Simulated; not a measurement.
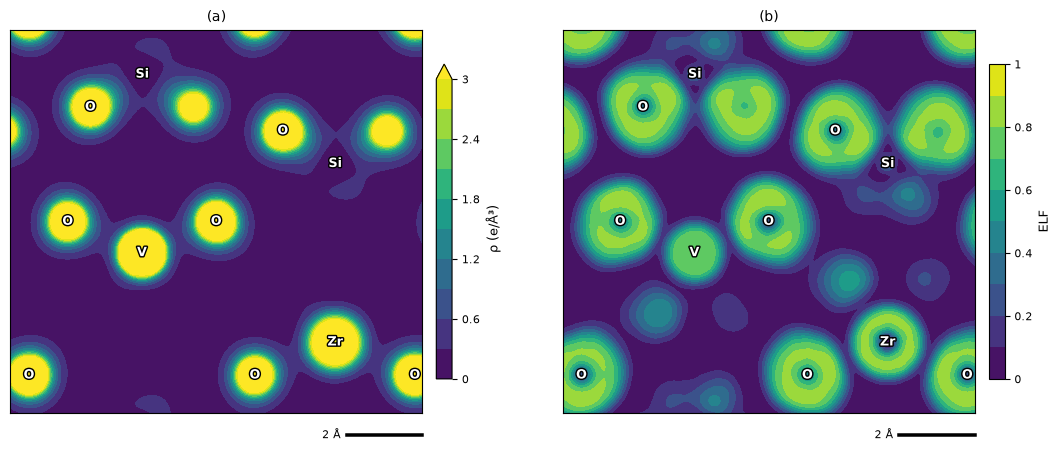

Figure. Zr$_{5}$VSi$_{6}$O$_{24}$ (cell charge +1, with a compensating background) (cell with a defect). (a) valence charge density (pseudo); (b) electron localisation function on the (110) plane of the calculation cell.

The program warned that a starting moment wasn't kept; spin-polarised, but the moments vanished.

Computed with DFT PBE, scalar-relativistic, plane waves, PAW.

The density is the valence pseudo-density of a PAW calculation; it isn't the true density close to the nuclei.

> Describe what can be read from this map.

- Atoms in the plane: V, Zr, Si and O.
- Atoms just off the plane (O, 0.3 Å away) can leave unmarked features too.
- Si–O (1.64 Å): ρ at the midpoint is about 1.2 e/Å³; the ELF peaks at about 0.85 between the atoms (a polar covalent bond).
- V–O (2.13 Å): the density is about 0.49 e/Å³ at the midpoint; the ELF peaks at about 0.85 in the valence shell of O, 0.7 Å from its nucleus, and is about 0.30 at the midpoint: no localised pair shows between them.
- Zr–O (2.29 Å): ρ at the midpoint is about 0.43 e/Å³; the ELF peaks at about 0.85 in the valence shell of O, 0.7 Å from its nucleus, and drops to about 0.15 between the two atoms; no localised pair shows between them.
- Between the atoms the lowest density in this plane is 0.02 e/Å³.
- The features right at V and Zr lie inside the PAW spheres, where the map follows smoothed inner orbitals and isn't to be read closely.

> Metal or insulator at this level of theory?

It is gapped, with a Kohn–Sham gap of 0.78 eV at the computed k-points (the band edges may lie off the mesh, which would make the gap smaller).

Timing: the PBE relaxation behind this (36 atoms in its input) took 39 s of wall time on 8 threads of Arm Neoverse V1, with a peak memory of 2.2 GiB. Launch command: `dft run input.yaml --threads 8 --pin off --max-ram 16384MiB --backend cpu --events-out ev --progress --plain --runs-dir out`. The host was shared, so the time is rough. The program was a development build.
